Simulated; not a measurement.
# YI3: a trial structure relaxed

Where does YI3 go from the start given, structure reported for this formula (R-3, No. 148)?

Computed with an electronic-structure code (DFT PBE, scalar-relativistic, plane waves, PAW, unless a step's input says otherwise).

## 1. Starting point

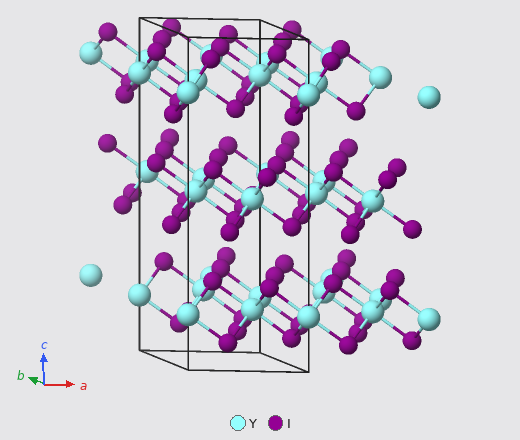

Start, viewed slightly off an axis; yttrium light teal, iodine purple. 2×2×1 cells are drawn. The cell drawn here is the conventional one.

Structure file:

```cif
data_structure
_symmetry_space_group_name_H-M 'P 1'
_symmetry_Int_Tables_number 1
_cell_length_a 8.1929
_cell_length_b 8.1929
_cell_length_c 8.1929
_cell_angle_alpha 54.372
_cell_angle_beta 54.372
_cell_angle_gamma 54.372
_cell_volume 337.82
loop_
_atom_site_label
_atom_site_type_symbol
_atom_site_fract_x
_atom_site_fract_y
_atom_site_fract_z
_atom_site_occupancy
Y1 Y 0.83373 0.83373 0.83373 1
Y2 Y 0.16627 0.16627 0.16627 1
I1 I 0.58246 0.23941 0.92877 1
I2 I 0.23941 0.92877 0.58246 1
I3 I 0.92877 0.58246 0.23941 1
I4 I 0.41754 0.76059 0.07123 1
I5 I 0.76059 0.07123 0.41754 1
I6 I 0.07123 0.41754 0.76059 1
```

## 2. Probe: one point at the start

input.yaml reads:

```yaml
crystal:
  lattice:
    - [3.7432016059, 2.1611384548, 6.96]
    - [-3.7432016059, 2.1611384548, 6.96]
    - [0.0, -4.3222769095, 6.96]
  atoms:
    - { symbol: "Y", position: [0.83373, 0.83373, 0.83373] }
    - { symbol: "Y", position: [0.16627, 0.16627, 0.16627] }
    - { symbol: I, position: [0.58246, 0.23941, 0.92877] }
    - { symbol: I, position: [0.23941, 0.92877, 0.58246] }
    - { symbol: I, position: [0.92877, 0.58246, 0.23941] }
    - { symbol: I, position: [0.41754, 0.76059, 0.07123] }
    - { symbol: I, position: [0.76059, 0.07123, 0.41754] }
    - { symbol: I, position: [0.07123, 0.41754, 0.76059] }
basis:
  ecutwfc: 420
kpoints:
  mp_grid: { grid: [3, 3, 3] }
hamiltonian:
  xc: pbe
scf:
  occupations: { method: gaussian, width: 0.1 }
  lower_state_search: "off"
output:
  forces: true
  stress: true
  eigenvalues: true
```

Run with:

```
$ dft run input.yaml --threads 1 --pin off --max-ram 2560MiB --backend cpu --events-out ev --progress --plain --runs-dir out
```

Output:

```text
[... 33 lines left out ...]
SCF 1 converged in 7 iterations: F = -52786.255846 eV  dr2 = 3.18e-8
SCF converged after 7 iterations
Free energy (F): -52786.255846 eV
Harris-Foulkes:  -52786.255846 eV  (|F-HF|=2.11e-8)
Internal energy: -52786.255846 eV  (E = F + TS)
E sigma→0 (E₀):  -52786.255846 eV
Fermi energy:    5.913835 eV
--- Per-component energies (eV) ---
  E_band       = -2673.805123
  E_kinetic    = 1741.180280
  E_local      = -14415.050163  (includes V_loc(G=0)·N_el)
  E_nonlocal   = -443.898838
  E_hartree    = 7111.506391
  E_xc         = -1115.319334
  E_vxc        = -1169.904832  (∫ρ·V_xc dr)
  E_paw        = -34550.119067  (= ΣΔE_a)
  E_vpaw       = -2609.139493  (= ΣTr[D̂ρ^β])
  E_aug_tail   = -0.000008  (compensation charges beyond the density's cutoff)
  E_ewald      = -11114.555107
  E_smearing   = -0.000000  (= −TS)
  E_closure    = -0.000000  (closes the sum)
  Σ components = -52786.255846   (vs F -52786.255846, Δ=0.00e0)
--- Forces (eV/Å), atoms counted from 1 ---
  atom   1  Y      0.00000000     0.00000000     0.00413258
  atom   2  Y     -0.00000000    -0.00000000    -0.00413258
  atom   3  I     -0.02357784     0.04922952     0.08557001
  atom   4  I      0.05442293    -0.00419575     0.08557001
  atom   5  I     -0.03084509    -0.04503377     0.08557001
  atom   6  I      0.02357784    -0.04922952    -0.08557001
  atom   7  I     -0.05442293     0.00419575    -0.08557001
  atom   8  I      0.03084509     0.04503377    -0.08557001
  max |Σ_I F_I| component: 2.08e-17 eV/Å
--- Stress (GPa, compression-positive) ---
        1.323313       0.000000       0.000000
       -0.000000       1.323313       0.000000
        0.000000       0.000000       1.403354
  P = ⅓ Tr σ = 1.3500 GPa (13.500 kbar)
--- Band table (eV; the first three rows and the last of 6) ---
  k-point 0: bands = ["-39.0920", "-39.0891", "-39.0890", "-39.0890", "-39.0890", "-39.0890", "-39.0822", "-39.0821", "-39.0821", "-39.0819", "-39.0818", "-39.0818", "-39.0387", "-39.0387", "-39.0387", "-39.0386", "-39.0386", "-39.0386", "-39.0352", "-39.0351", "-39.0351", "-39.0351", "-39.0349", "-39.0349", "-39.0258", "-39.0249", "-39.0249", "-39.0247", "-39.0246", "-39.0246", "-37.5640", "-37.5586", "-17.5812", "-17.5812", "-17.5699", "-17.5464", "-17.5351", "-17.5351", "-7.2043", "-6.6270", "-6.6270", "-6.5978", "-6.5644", "-6.5644", "1.5088", "1.8371", "2.2777", "2.2777", "2.3015", "2.3015", "2.6294", "2.9806", "2.9806", "3.0531", "3.2542", "3.2542", "3.4024", "4.1909", "4.1909", "4.4260", "4.4260", "4.5108", "7.7471", "7.8010", "7.8010", "8.0146", "8.2071", "8.2071", "9.2649", "9.4906", "9.4906", "9.8965"]
  k-point 1: bands = ["-39.0915", "-39.0897", "-39.0891", "-39.0891", "-39.0890", "-39.0889", "-39.0821", "-39.0821", "-39.0821", "-39.0819", "-39.0818", "-39.0818", "-39.0387", "-39.0387", "-39.0387", "-39.0387", "-39.0386", "-39.0385", "-39.0352", "-39.0351", "-39.0351", "-39.0350", "-39.0350", "-39.0350", "-39.0256", "-39.0251", "-39.0249", "-39.0247", "-39.0246", "-39.0246", "-37.5629", "-37.5598", "-17.5852", "-17.5740", "-17.5649", "-17.5515", "-17.5425", "-17.5311", "-7.0513", "-6.7154", "-6.6823", "-6.6281", "-6.5858", "-6.5506", "1.5877", "1.7914", "2.1271", "2.2260", "2.3536", "2.7467", "2.8100", "2.8721", "2.9626", "3.1319", "3.4060", "3.5870", "3.6230", "3.6870", "3.9121", "4.1009", "4.2906", "4.3387", "7.3989", "7.5396", "7.8287", "8.2076", "8.3293", "8.4928", "9.2455", "9.4522", "9.7224", "9.9180"]
  k-point 2: bands = ["-39.0915", "-39.0897", "-39.0891", "-39.0890", "-39.0889", "-39.0889", "-39.0822", "-39.0821", "-39.0821", "-39.0819", "-39.0818", "-39.0818", "-39.0387", "-39.0387", "-39.0387", "-39.0386", "-39.0386", "-39.0385", "-39.0352", "-39.0351", "-39.0351", "-39.0350", "-39.0350", "-39.0350", "-39.0256", "-39.0250", "-39.0248", "-39.0247", "-39.0247", "-39.0246", "-37.5629", "-37.5598", "-17.5852", "-17.5740", "-17.5649", "-17.5514", "-17.5425", "-17.5311", "-7.0172", "-6.6848", "-6.6587", "-6.6508", "-6.6159", "-6.5952", "1.6417", "1.8306", "2.1284", "2.2399", "2.4475", "2.7327", "2.8979", "2.9564", "3.0224", "3.2031", "3.2873", "3.3823", "3.5732", "3.6588", "3.8028", "4.0524", "4.2341", "4.2809", "7.4686", "7.5748", "7.7591", "8.1643", "8.3620", "8.5136", "9.3300", "9.4330", "9.6421", "9.7081"]
  k-point 5: bands = ["-39.0915", "-39.0897", "-39.0891", "-39.0890", "-39.0889", "-39.0889", "-39.0822", "-39.0821", "-39.0821", "-39.0819", "-39.0818", "-39.0818", "-39.0387", "-39.0387", "-39.0387", "-39.0386", "-39.0386", "-39.0385", "-39.0352", "-39.0351", "-39.0351", "-39.0350", "-39.0350", "-39.0350", "-39.0257", "-39.0250", "-39.0248", "-39.0247", "-39.0247", "-39.0246", "-37.5629", "-37.5598", "-17.5852", "-17.5740", "-17.5650", "-17.5514", "-17.5425", "-17.5311", "-6.9293", "-6.7593", "-6.7169", "-6.6582", "-6.5942", "-6.5735", "1.6309", "2.0537", "2.2917", "2.3512", "2.3906", "2.6210", "2.7711", "2.8248", "2.9186", "3.1221", "3.3705", "3.5707", "3.6345", "3.6602", "3.7399", "4.0029", "4.0747", "4.1832", "7.4535", "7.6154", "7.8130", "8.2304", "8.3293", "8.5572", "9.2341", "9.3263", "9.7538", "9.7897"]
```

Wall time 11 s (1 thread of Arm Neoverse V1, shared host); peak memory 0.61 GiB.

From the probe: pressure 1.3 GPa, largest force 0.10 eV/Å, gap on this mesh 2.81 eV. By this gap the next run takes a mesh of 6×6×6 and a smearing of 0.02 eV.

## 3. Full relaxation

input.yaml, as its differences from that of step 2:

```diff
@@ -17,3 +17,3 @@
 kpoints:
-  mp_grid: { grid: [3, 3, 3] }
+  mp_grid: { grid: [6, 6, 6] }
 hamiltonian:
@@ -21,4 +21,3 @@
 scf:
-  occupations: { method: gaussian, width: 0.1 }
-  lower_state_search: "off"
+  occupations: { method: gaussian, width: 0.02 }
 output:
@@ -27 +26,6 @@
   eigenvalues: true
+relax:
+  adjacent_minimum: "off"
+  f_tol: 0.01
+  max_steps: 80
+  cell: { stress_tol: 0.05 }
```

Run with:

```
$ dft run input.yaml --threads 1 --pin off --max-ram 2560MiB --backend cpu --events-out ev --progress --plain --runs-dir out
```

Output:

```text
Warning: RAYON_NUM_THREADS=1 ignored (pool sized by the plan → 1); use --threads N
Engine: dft, aarch64-unknown-linux-gnu
Pseudopotentials: kind: paw
Pseudopotential: Y, paw, valence charge 11, recommended cutoff 420 eV (normal), Y.paw
Pseudopotential: I, paw, valence charge 17, recommended cutoff 420 eV (normal), I.paw
Functional definition: PBE
  parameter kappa = 0.804
  parameter beta = 0.06672455060314922
  exchange = pbe_x(kappa = kappa, mu = beta*pi^2/3)
  correlation = pbe_c(beta = beta)
Crystal: 8 atoms, lattice volume = 337.821 Å³
Basis set: ecut = 420 eV, 6599 PW (Γ), exchange–correlation on 120×120×120 points (8 copies of the dense FFT grid, shifted against one another)
Bands: 75, of which v1, the nominal top of the filled ones, is band 62 counted from 1 (61 counted from 0)
Symmetry: 6 space group operations
Space group: R-3 (ITA 148), of the structure as read, at distance tolerance 7.0e-5 Å
k-points: 40 of 216
Non-local potential: Y, projectors of the file, l = 0: 3, l = 1: 2, l = 2: 2, l = 3: 1
Non-local potential: I, projectors of the file, l = 0: 2, l = 1: 2, l = 2: 2, l = 3: 2
PAW form: soft (Blöchl's): semilocal exchange-correlation on the pseudo side does not see the compensation charge
PAW one-centre angular grid: Y, 590 points (default); XC on 64 Gauss nodes
PAW one-centre angular grid: I, 590 points (default); XC on 64 Gauss nodes
Initial density: superposition of atomic densities (neutral atoms: chi_scale 0, normalization atom), corrected by the library's trained network
Initial wavefunctions: pseudopotential atomic-orbital guess
Functional: x = pbe(κ = 0.804, μ = 0.2195149727645171), c = pbe(β = 0.06672455060314922)
SCF iter   1: F=—  HF=-52786.256576 eV  |F-HF|=—  |Δ(HF+E_count)|=         —  Δρ=6.21e-4  dr2=7.66e-4  ethr=1.77e-3  ⟨swp⟩=7.8  Hψ=12640  notcnv=0  defer=21
preconditioner: auto → Resta (q_TF=auto, 2.309 Å⁻¹)  ε∞=3.7  [insulator: Δε(μ)=2.751 eV  Ē_g=8.467 eV  σ=0.020 eV  W_gap=1.00  n_scr=64 (ndim 8)  ℏωp=14.0 eV  f_vac=0.127  D(μ)=0.00/eV (n_scr^D=0)  ε∞_Penn≈3.7]
SCF iter   2: F=—  HF=-52786.256512 eV  |F-HF|=—  |Δ(HF+E_count)|=   6.32e-5  Δρ=4.09e-4  dr2=7.56e-4  ethr=6.18e-7  ⟨swp⟩=3.0  Hψ=6683  notcnv=0  defer=266
SCF iter   3: F=—  HF=-52786.256572 eV  |F-HF|=—  |Δ(HF+E_count)|=   5.95e-5  Δρ=2.51e-4  dr2=1.73e-4  ethr=6.10e-7  ⟨swp⟩=2.1  Hψ=3590  notcnv=0  defer=266
SCF iter   4: F=—  HF=-52786.256817 eV  |F-HF|=—  |Δ(HF+E_count)|=   2.46e-4  Δρ=7.00e-5  dr2=3.08e-5  ethr=1.40e-7  ⟨swp⟩=2.0  Hψ=5200  notcnv=0  defer=266
SCF iter   5: F=—  HF=-52786.256837 eV  |F-HF|=—  |Δ(HF+E_count)|=   1.97e-5  Δρ=3.88e-5  dr2=1.00e-5  ethr=2.48e-8  ⟨swp⟩=2.9  Hψ=5523  notcnv=0  defer=266
SCF iter   6: F=—  HF=-52786.256835 eV  |F-HF|=—  |Δ(HF+E_count)|=   2.27e-6  Δρ=1.80e-5  dr2=1.80e-6  ethr=8.08e-9  ⟨swp⟩=2.0  Hψ=3395  notcnv=0  defer=266
SCF iter   7: F=-52786.256834 eV  HF=-52786.256834 eV  |F-HF|=5.92e-8  |Δ(HF+E_count)|=   6.04e-7  Δρ=3.33e-6  dr2=6.22e-8  ethr=8.06e-11  ⟨swp⟩=12.5  Hψ=16288  notcnv=0
SCF 1 converged in 7 iterations: F = -52786.256834 eV  dr2 = 6.22e-8
relax step   1: F+E_penalty+E_count = -52786.25683421 eV  Δ(F+E_penalty+E_count) = +0.000e0 eV  max|allowed force component| = 8.588e-2 eV/Å  Δτ_max = 0.0000 Å  P = +1.348 GPa  Ω = 337.821 Å³  (7 SCF iters, dr2 threshold 1.00e-7 eV, accepted)
[... from here on, the SCF cycles and remarks between the steps are left out ...]
relax step   2: F+E_penalty+E_count = -52786.37297938 eV  Δ(F+E_penalty+E_count) = -1.161e-1 eV  max|allowed force component| = 6.952e-2 eV/Å  Δτ_max = 0.1024 Å  P = +0.273 GPa  Ω = 372.510 Å³  energy of the carried Pulay correction = -2.470e-3 eV  (7 SCF iters, dr2 threshold 8.00e-7 eV, accepted)
relax step   3: F+E_penalty+E_count = -52786.38903071 eV  Δ(F+E_penalty+E_count) = -1.605e-2 eV  max|allowed force component| = 6.178e-2 eV/Å  Δτ_max = 0.0478 Å  P = -0.140 GPa  Ω = 381.839 Å³  energy of the carried Pulay correction = -3.094e-3 eV  (6 SCF iters, dr2 threshold 8.00e-7 eV, accepted)
relax step   4: F+E_penalty+E_count = -52786.39577356 eV  Δ(F+E_penalty+E_count) = -6.743e-3 eV  max|allowed force component| = 1.554e-2 eV/Å  Δτ_max = 0.0289 Å  P = -0.026 GPa  Ω = 387.439 Å³  energy of the carried Pulay correction = -3.460e-3 eV  (6 SCF iters, dr2 threshold 2.39e-7 eV, accepted)
relax step   5: F+E_penalty+E_count = -52786.39947320 eV  Δ(F+E_penalty+E_count) = -3.700e-3 eV  max|allowed force component| = 5.278e-3 eV/Å  Δτ_max = 0.0285 Å  P = +0.017 GPa  Ω = 390.799 Å³  energy of the carried Pulay correction = -3.678e-3 eV  (7 SCF iters, dr2 threshold 1.51e-8 eV, accepted)
relax step   6: F+E_penalty+E_count = -52786.39979954 eV  Δ(F+E_penalty+E_count) = -3.263e-4 eV  max|allowed force component| = 1.368e-3 eV/Å  Δτ_max = 0.0136 Å  P = +0.013 GPa  Ω = 394.084 Å³  energy of the carried Pulay correction = -3.888e-3 eV  (9 SCF iters, accepted)
relax step   7: F+E_penalty+E_count = -52786.40442545 eV  Δ(F+E_penalty+E_count) = -4.626e-3 eV  max|allowed force component| = 1.316e-3 eV/Å  Δτ_max = 0.0000 Å  P = +0.028 GPa  Ω = 394.084 Å³  stress off target by 5.26e-2 GPa  SCF on the basis re-selected at this cell (its energy is not comparable with the rows above)  (9 SCF iters)
relax step   8: F+E_penalty+E_count = -52786.40497954 eV  Δ(F+E_penalty+E_count) = -5.541e-4 eV  max|allowed force component| = 1.088e-3 eV/Å  Δτ_max = 0.0137 Å  P = +0.015 GPa  Ω = 397.767 Å³  energy of the carried Pulay correction = -2.371e-4 eV  (7 SCF iters, dr2 threshold 6.91e-9 eV, accepted)
relax step   9: F+E_penalty+E_count = -52786.40506347 eV  Δ(F+E_penalty+E_count) = -8.393e-5 eV  max|allowed force component| = 1.170e-3 eV/Å  Δτ_max = 0.0139 Å  P = +0.005 GPa  Ω = 401.481 Å³  energy of the carried Pulay correction = -4.808e-4 eV  (8 SCF iters, accepted)
relax step  10: F+E_penalty+E_count = -52786.40501741 eV  Δ(F+E_penalty+E_count) = +4.606e-5 eV  max|allowed force component| = 7.845e-4 eV/Å  Δτ_max = 0.0036 Å  P = +0.001 GPa  Ω = 402.452 Å³  energy of the carried Pulay correction = -5.453e-4 eV  (7 SCF iters, accepted)
relax step  11: F+E_penalty+E_count = -52786.40551151 eV  Δ(F+E_penalty+E_count) = -4.941e-4 eV  max|allowed force component| = 7.837e-4 eV/Å  Δτ_max = 0.0000 Å  P = -0.000 GPa  Ω = 402.452 Å³  stress off target by 4.98e-4 GPa  SCF on the basis re-selected at this cell (its energy is not comparable with the rows above)  (9 SCF iters)
basis re-selected at this cell: Δ(F+E_penalty+E_count) = -4.941e-4 eV, ΔP = -0.002 GPa vs the last step (what re-selecting the basis moved, of the pressure what is left beyond the Pulay correction that the steps carried, after the strain that the cell walked since its last selection, with what the two solves' SCF thresholds leave and, on support functions, any second-order correction that the steps lacked; it is no measure of the basis error at this ecutwfc). The dense FFT grid was sized anew with the basis: this SCF ran on 64×64×64 points, the steps before it on 60×60×60, so part of this shift can come from that change (see relax.cell in the input reference). This SCF's stress stands 4.98e-4 GPa from its target on what of the cell is left free (relax.cell.stress_tol is 5.00e-2 GPa) and its largest allowed force component is 7.84e-4 eV/Å (relax.f_tol is 1.00e-2 eV/Å): within both
SCF converged after 9 iterations
Free energy (F): -52786.405512 eV
Harris-Foulkes:  -52786.405512 eV  (|F-HF|=2.91e-11)
Internal energy: -52786.405512 eV  (E = F + TS)
E sigma→0 (E₀):  -52786.405512 eV
Fermi energy:    4.079162 eV
--- Per-component energies (eV) ---
  E_band       = -2887.366937
  E_kinetic    = 1736.736192
  E_local      = -16519.219773  (includes V_loc(G=0)·N_el)
  E_nonlocal   = -444.042680
  E_hartree    = 8057.819090
  E_xc         = -1113.242736
  E_vxc        = -1167.012665  (∫ρ·V_xc dr)
  E_paw        = -34550.240426  (= ΣΔE_a)
  E_vpaw       = -2609.465527  (= ΣTr[D̂ρ^β])
  E_aug_tail   = -0.000036  (compensation charges beyond the density's cutoff)
  E_ewald      = -9954.215143
  E_smearing   = -0.000000  (= −TS)
  E_closure    = -0.000000  (closes the sum)
  Σ components = -52786.405512   (vs F -52786.405512, Δ=0.00e0)
--- Forces (eV/Å), atoms counted from 1 ---
  atom   1  Y      0.00000000     0.00000000     0.00078369
  atom   2  Y     -0.00000000    -0.00000000    -0.00078369
  atom   3  I      0.00013650     0.00024179     0.00023490
  atom   4  I      0.00014115    -0.00023910     0.00023490
  atom   5  I     -0.00027764    -0.00000269     0.00023490
  atom   6  I     -0.00013650    -0.00024179    -0.00023490
  atom   7  I     -0.00014115     0.00023910    -0.00023490
  atom   8  I      0.00027764     0.00000269    -0.00023490
  max |Σ_I F_I| component: 4.97e-19 eV/Å
--- Stress (GPa, compression-positive) ---
       -0.000410       0.000000       0.000000
       -0.000000      -0.000410      -0.000000
        0.000000      -0.000000      -0.000498
  P = ⅓ Tr σ = -0.0004 GPa (-0.004 kbar)
--- Band table (eV; the first three rows and the last of 40) ---
  k-point 0: bands = ["-40.8006", "-40.7978", "-40.7978", "-40.7978", "-40.7977", "-40.7977", "-40.7926", "-40.7925", "-40.7925", "-40.7922", "-40.7922", "-40.7922", "-40.7509", "-40.7509", "-40.7509", "-40.7509", "-40.7509", "-40.7509", "-40.7421", "-40.7421", "-40.7420", "-40.7420", "-40.7419", "-40.7419", "-40.7345", "-40.7336", "-40.7336", "-40.7334", "-40.7334", "-40.7334", "-39.4779", "-39.4739", "-19.4639", "-19.4639", "-19.4558", "-19.4382", "-19.4293", "-19.4293", "-8.7632", "-8.3491", "-8.3057", "-8.3057", "-8.2881", "-8.2881", "0.0483", "0.1383", "0.7546", "0.7546", "0.8117", "0.8117", "0.9669", "1.1869", "1.1869", "1.5207", "1.5625", "1.5625", "1.9508", "2.3513", "2.3513", "2.3786", "2.5286", "2.5286", "5.9462", "6.0494", "6.0494", "6.1372", "6.3440", "6.3440", "7.2726", "7.7149", "7.7149", "7.8556", "7.8556", "8.4569", "9.3797"]
[... 3 lines left out ...]
--- Relaxed structure (9 steps of the walk, 9 accepted, 2 SCFs on fresh bases) ---
  F+E_penalty+E_count = -52786.40551151 eV   max|allowed force component| = 7.837e-4 eV/Å   (the final SCF, on the basis selected at the relaxed cell)
  cell:  # Å, volume = 402.4518 Å³
    - [3.855133422757736, 2.225762319409821, 7.817077106652242]
    - [-3.855133422757736, 2.225762319409821, 7.817077106652242]
    - [3.1203610685836363e-19, -4.451524638763485, 7.817077106668232]
  atoms:
    - { symbol: Y, position: [0.8333608328713605, 0.8333608328713605, 0.8333608328713603] }
    - { symbol: Y, position: [0.16663916712863977, 0.16663916712863977, 0.16663916712863977] }
    - { symbol: I, position: [0.5752955320910582, 0.217193821715796, 0.9336818773731899] }
    - { symbol: I, position: [0.21719382171579604, 0.9336818773731899, 0.5752955320910581] }
    - { symbol: I, position: [0.9336818773731899, 0.5752955320910582, 0.2171938217157961] }
    - { symbol: I, position: [0.4247044679089418, 0.782806178284204, 0.0663181226268102] }
    - { symbol: I, position: [0.7828061782842042, 0.0663181226268103, 0.4247044679089419] }
    - { symbol: I, position: [0.0663181226268102, 0.4247044679089419, 0.7828061782842038] }
```

Run time: 18 min. Hardware: 1 thread of Arm Neoverse V1, shared host; peak memory 1.2 GiB.

Relaxation path:

```csv
step,energy from step 1 (eV/cell),largest force component (eV/Å),pressure (GPa),volume (Å³)
1,0.0000,0.0859,1.35,337.82
2,-0.1161,0.0695,0.27,372.51
3,-0.1322,0.0618,-0.14,381.84
4,-0.1389,0.0155,-0.03,387.44
5,-0.1426,0.0053,0.02,390.80
6,-0.1430,0.0014,0.01,394.08
7,-0.1476,0.0013,0.03,394.08
8,-0.1481,0.0011,0.01,397.77
9,-0.1482,0.0012,0.01,401.48
10,-0.1482,0.0008,0.00,402.45
11,-0.1487,0.0008,0.00,402.45
```

Step 1 is the start. Steps 7, 11 each repeat the geometry before them on a plane-wave basis chosen anew, so the energy can jump there without any move.

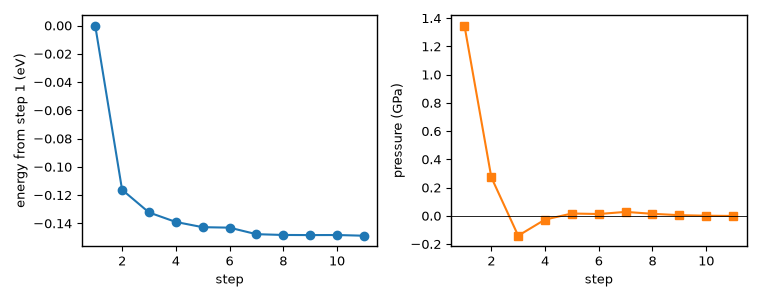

Energy and pressure along the relaxation.

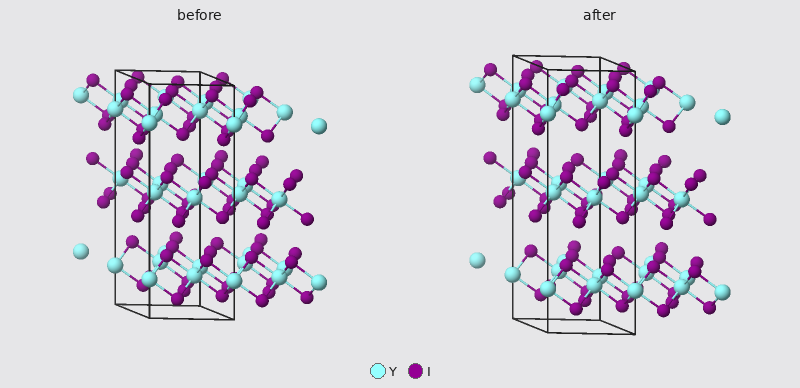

Before and after, at one scale.

Lengths and angles in the start's conventional setting:

|  | before | after | change |
| --- | --- | --- | --- |
| a (Å) | 7.486 | 7.710 | +3.0 % |
| b (Å) | 7.486 | 7.710 | +3.0 % |
| c (Å) | 20.880 | 23.451 | +12.3 % |
| volume (Å³/atom) | 42.23 | 50.31 | +19.1 % |
| shortest distance (Å) | 3.011 | 3.045 | +1.1 % |
| space group (0.01 Å) | R-3 | R-3 | same |

The end holds layers, chains or molecules that no bond joins, and this functional has no dispersion term, so the space between them comes out too large.

Forces and stress were held to the start's 6 operations: a distortion of lower symmetry was not tested.

(Part 1 of 2 ends here.)
